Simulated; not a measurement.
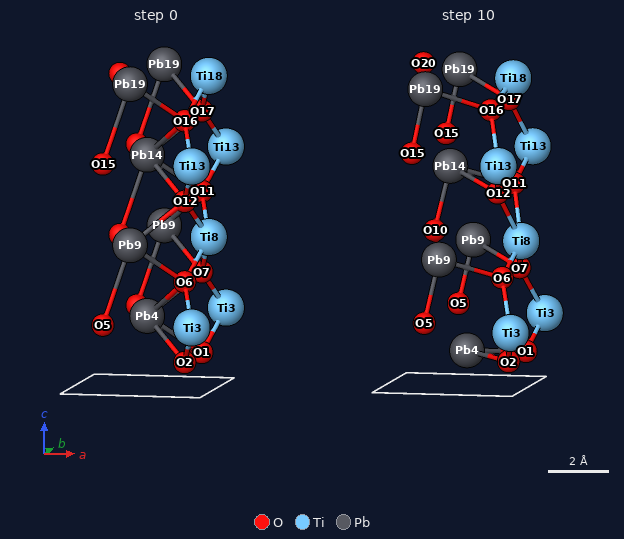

The structure of a slab of composition TiPbO3 (cut from the P4mm phase) before (left) and after (right) a relaxation, at one scale.

A ball-and-stick model of the cell of the calculation, outlined in the plane, without the vacuum (origin shifted), seen slightly off an axis.

The slab is the (1 1 0) face of TiPbO3.

The calculation used DFT PBE, scalar-relativistic, plane waves, PAW.

Input
```yaml
crystal:
  lattice:
    - [4.7789543733, 0.0, 0.0]
    - [0.0, 5.4296814195, 0.0]
    - [0.0, 0.0, 24.5019424841]
  atoms:
    - { symbol: O, position: [0.3725004212, 0.75, 0.30609818] }
    - { symbol: O, position: [0.3725004212, 0.25, 0.30609818] }
    - { symbol: Ti, position: [0.4836020845, 0.0, 0.3614987] }
    - { symbol: Pb, position: [0.0424876586, 0.5, 0.3614987] }
    - { symbol: O, position: [0.8477094145, 0.0, 0.3614987] }
    - { symbol: O, position: [0.3725004212, 0.25, 0.41689922] }
    - { symbol: O, position: [0.3725004212, 0.75, 0.41689922] }
    - { symbol: Ti, position: [0.4836020845, 0.5, 0.47229974] }
    - { symbol: Pb, position: [0.0424876586, 0.0, 0.47229974] }
    - { symbol: O, position: [0.8477094145, 0.5, 0.47229974] }
    - { symbol: O, position: [0.3725004212, 0.75, 0.52770026] }
    - { symbol: O, position: [0.3725004212, 0.25, 0.52770026] }
    - { symbol: Ti, position: [0.4836020845, 0.0, 0.58310078] }
    - { symbol: Pb, position: [0.0424876586, 0.5, 0.58310078] }
    - { symbol: O, position: [0.8477094145, 0.0, 0.58310078] }
    - { symbol: O, position: [0.3725004212, 0.25, 0.6385013] }
    - { symbol: O, position: [0.3725004212, 0.75, 0.6385013] }
    - { symbol: Ti, position: [0.4836020845, 0.5, 0.69390182] }
    - { symbol: Pb, position: [0.0424876586, 0.0, 0.69390182] }
    - { symbol: O, position: [0.8477094145, 0.5, 0.69390182] }
basis:
  ecutwfc: 420
kpoints:
  mp_grid: { grid: [6, 5, 1] }
hamiltonian:
  xc: pbe
scf:
  occupations: { method: gaussian, width: 0.05 }
output:
  forces: true
  eigenvalues: true
  write_density: true
  write_potential: true
  elf: true
  volumetric_format: npy
relax:
  adjacent_minimum: "off"
  f_tol: 0.02
  max_steps: 60
efield:
  axis: 3
  dipole_correction: true
  ramp_width: 0.04
```

Command:
```bash
dft run input.yaml --threads 4 --pin off --max-ram 9216MiB --backend cpu --events-out ev --progress --plain --runs-dir out
```

What changed between the two?

The atom that moves furthest relative to the layer's centre is Pb4 (1.18 Å at 13° to the normal (−c side)). Largest moves by element: Pb 1.18 Å, O 0.45 Å, Ti 0.29 Å. The cell doesn't change. Near-neighbour distances that change, for instance: Pb4–O6 2.484 → 3.357 Å, O15–Pb19 2.870 → 2.221 Å, O10–Pb14 2.870 → 2.252 Å, Pb14–O16 2.484 → 3.075 Å. Near contacts open, among them: Pb4–O6 (2.48 → 3.36 Å), Pb4–O7 (2.48 → 3.36 Å). Bond angles that change, for instance: Ti3–O1–Pb4 99.7° → 125.0°, O16–Ti18–O17 85.9° → 110.7°, Ti18–O16–Pb19 99.7° → 116.9°. After 9 accepted moves (10 points after the start) the energy has fallen by 4.079 eV per cell of the calculation. Largest force component: 2.9 eV/Å at the start, 0.019 eV/Å at the end. 1 step only repeated the SCF at the same geometry.

Time and hardware: the PBE relaxation behind this (20 atoms in its input) needed 4.3 min on 4 threads of Intel Xeon Platinum 8488C (Sapphire Rapids), with a peak memory of 2 GiB. The host was shared, and the program was a development build.
